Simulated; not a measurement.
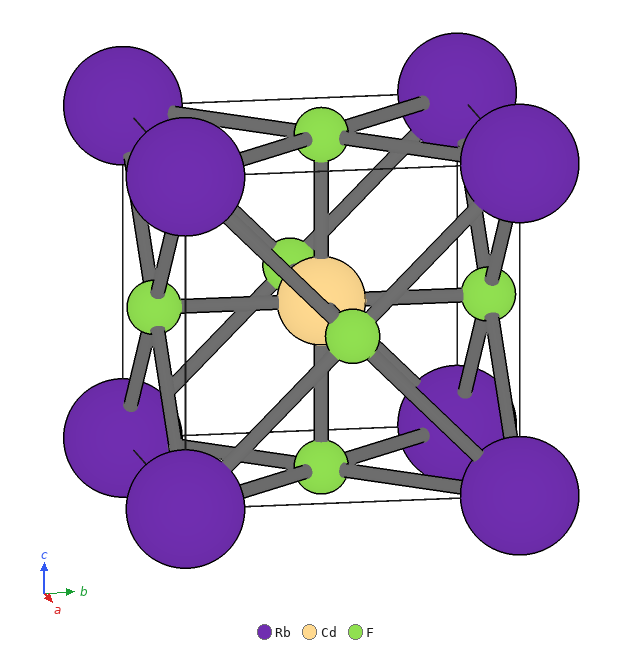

An orthographic ball-and-stick view of the structure, slightly off an axis. The conventional unit cell is drawn as a box.

RbCdF₃, cubic perovskite, space group Pm-3m (No. 221), a = 4.493 Å, b = 4.493 Å, c = 4.493 Å, α = 90.00°, β = 90.00°, γ = 90.00°. The cell started as a structure listed in the Materials Project. Earlier steps of the study may have refined or changed the cell and positions. A calculation with the program used it as input.

This one geometry was computed with an electronic-structure code (DFT, plane waves, PAW) at four levels of theory: r2SCAN, LDA, PBE with spin-orbit coupling and PBE.

> Which level gives the highest pressure at this volume, and what does that say about its equilibrium volume?

Highest: PBE with spin-orbit coupling (0.0 GPa) and PBE (0.0 GPa), which points to the largest equilibrium volume. Lowest, with the smallest volume: LDA (-6.4 GPa). Levels within 0.5 GPa of each other can't be told apart.

> How does the band gap change with the level of theory?

LDA: a gap of 2.85 eV, indirect; PBE with spin-orbit coupling: a gap of 3.15 eV, indirect; PBE: a gap of 3.16 eV, indirect; r2SCAN: a gap of 3.89 eV, indirect.

> Collect the results in a table.

| level | cutoff (eV) | k-mesh of the run's cell | gap (eV) | pressure (GPa) |
| --- | --- | --- | --- | --- |
| r2SCAN | 500 | 6×6×6 | 3.89 | -3.0 |
| LDA | 420 | 6×6×6 | 2.85 | -6.4 |
| PBE with spin-orbit coupling | 420 | 6×6×6 | 3.15 | 0.0 |
| PBE | 420 | 6×6×6 | 3.16 | 0.0 |

Gaps are taken on the k-mesh or band path of each run.

Wall-clock times with 5 atoms in the input: LDA single point, 39 s; PBE single point, 40 s; r2SCAN single point, 58 s; PBE single point with spin-orbit coupling, 85 s. They ran on one thread of Arm Neoverse V1. Launch command: `dft run input.yaml --threads 1 --pin off --max-ram 2560MiB --backend cpu --events-out ev --progress --plain --runs-dir out`. The times give a sense of scale, and aren't a controlled comparison. The hosts were shared with other jobs. The program was a development build.
